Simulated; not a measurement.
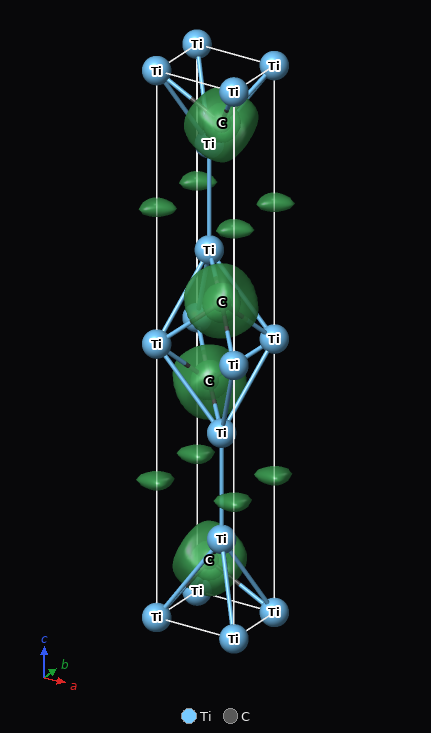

The picture shows: Ti3C2. Isosurface of the ELF at 0.7 (green), seen slightly off an axis. Core shells and regions of very low density are left out. Sticks mark near contacts.

Space group P6₃/mmc; a structure from a database of computed crystals, not necessarily the ambient phase; changed on purpose from its base cell (biaxial strain in the a-b plane, c and atoms relaxed: +4.0 %); computed pressure about −10 GPa in this cell; computed without spin polarisation.

Level of theory: DFT r2SCAN, scalar-relativistic, plane waves, PAW.

Core electrons are frozen (PAW), and the valence fields are smoothed inside the atomic spheres.

Input

```
crystal:
  lattice:
    - [3.1866091905, 0.0, 0.0]
    - [-1.5933045952, 2.7596845109, 0.0]
    - [0.0, 0.0, 14.7556737588]
  atoms:
    - { symbol: Ti, position: [0.3333333333, 0.6666666667, 0.8456217157] }
    - { symbol: Ti, position: [0.6666666667, 0.3333333333, 0.3456217157] }
    - { symbol: Ti, position: [0.6666666667, 0.3333333333, 0.1543782843] }
    - { symbol: Ti, position: [0.3333333333, 0.6666666667, 0.6543782843] }
    - { symbol: Ti, position: [0.0, 0.0, 0.0] }
    - { symbol: Ti, position: [0.0, 0.0, 0.5] }
    - { symbol: C, position: [0.6666666667, 0.3333333333, 0.9141414531] }
    - { symbol: C, position: [0.3333333333, 0.6666666667, 0.4141414531] }
    - { symbol: C, position: [0.6666666667, 0.3333333333, 0.5858585469] }
    - { symbol: C, position: [0.3333333333, 0.6666666667, 0.0858585469] }
basis:
  ecutwfc: 500
kpoints:
  mp_grid: { grid: [12, 12, 4] }
hamiltonian:
  xc: r2scan
scf:
  occupations: { method: gaussian, width: 0.1 }
output:
  forces: true
  stress: true
  eigenvalues: true
  write_density: true
  write_potential: true
  elf: true
  volumetric_format: npy
relax:
  adjacent_minimum: "off"
  f_tol: 0.008
  max_steps: 40
  cell: { stress_tol: 0.015, fix: [a, b, gamma] }
```

Launched as:

```sh
dft run input.yaml --threads 2 --pin off --max-ram 5120MiB --backend cpu --events-out ev --progress --plain --runs-dir out
```

Below, planes, directions and counts refer to the conventional cell (a = 3.19 Å, b = 3.19 Å, c = 14.99 Å, α = 90.00°, β = 90.00°, γ = 120.00°).

The fields are those of the run's last geometry, not of the input's.

Identify the bonds, lone pairs and shells in this picture.

Answer. At this value the surface marks out four regions wrapped around C (the valence shell of each) and two pockets between the atoms, centred on no nucleus (multi-centre or interstitial), counted in one cell of 10 atoms. Regions shared between cells count once.

Values along some short contacts:
Ti–C (2.10 Å): the ELF peaks at about 0.80 in the valence shell of C, 0.7 Å from its nucleus, and is about 0.30 at the midpoint. Ti–Ti (2.91 Å): the ELF is about 0.10 at the midpoint: no localised pair shows between them.

Does the calculation give a band gap?

Answer. It is metallic or semimetallic at this level of theory: no gap opens.

The r2SCAN cell relaxation behind this (10 atoms in its input) needed 3.2 min (wall time) on 2 threads of Arm Neoverse V2, with a peak memory of 0.96 GiB. The host was shared with other jobs. The program was a development build.
